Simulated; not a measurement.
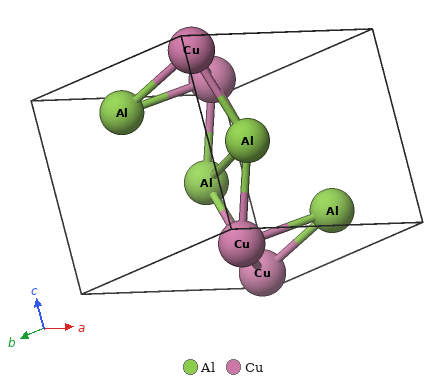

View from a general direction, drawn as a ball-and-stick model. The lines enclose the simulation cell; boundary atoms appear with their images.

Input
```yaml
crystal:
  lattice:
    - [-2.995951704, 2.9360326699, 2.4062170265]
    - [2.995951704, -2.9360326699, 2.4062170265]
    - [2.995951704, 2.9360326699, -2.4062170265]
  atoms:
    - { symbol: Al, position: [0.159429407, 0.659429407, 0.818858814] }
    - { symbol: Al, position: [0.659429407, 0.840570593, 0.5] }
    - { symbol: Al, position: [0.840570593, 0.340570593, 0.181141186] }
    - { symbol: Al, position: [0.340570593, 0.159429407, 0.5] }
    - { symbol: Cu, position: [0.75, 0.75, 0.0] }
    - { symbol: Cu, position: [0.25, 0.25, 0.0] }
basis:
  ecutwfc: 500
kpoints:
  mp_grid: { grid: [12, 12, 12] }
hamiltonian:
  xc: r2scan
scf:
  occupations: { method: gaussian, width: 0.15 }
output:
  forces: true
  stress: true
  eigenvalues: true
```
Run as:
```sh
dft run input.yaml --threads 1 --pin off --max-ram 2560MiB --backend cpu --events-out ev --progress --plain --runs-dir out
```

Calculation details: DFT r2SCAN, scalar-relativistic, plane waves, PAW; a basis cut at 500 eV, a 12×12×12 k-point grid, Gaussian smearing of 0.15 eV, no spin polarisation.

**What is the electronic character?**

No gap: in this calculation bands cross the Fermi level.

**Give the pressure and its sign.**

The computed pressure is 2.5 GPa (compressed: it would expand). The stress isn't hydrostatic: its largest component is 4.5 GPa in size.

It derives from a structure as deposited in the Crystallography Open Database. The cell was then strained or its atoms displaced on purpose. A calculation with the program used it as input.

Run time: the r2SCAN single point behind this (6 atoms in its input) took 3.1 min (wall time) on one thread of Intel Xeon at 2.5 GHz (Skylake/Cascade Lake), with a peak memory of 1.1 GiB. The host was shared, and the program was a development build.
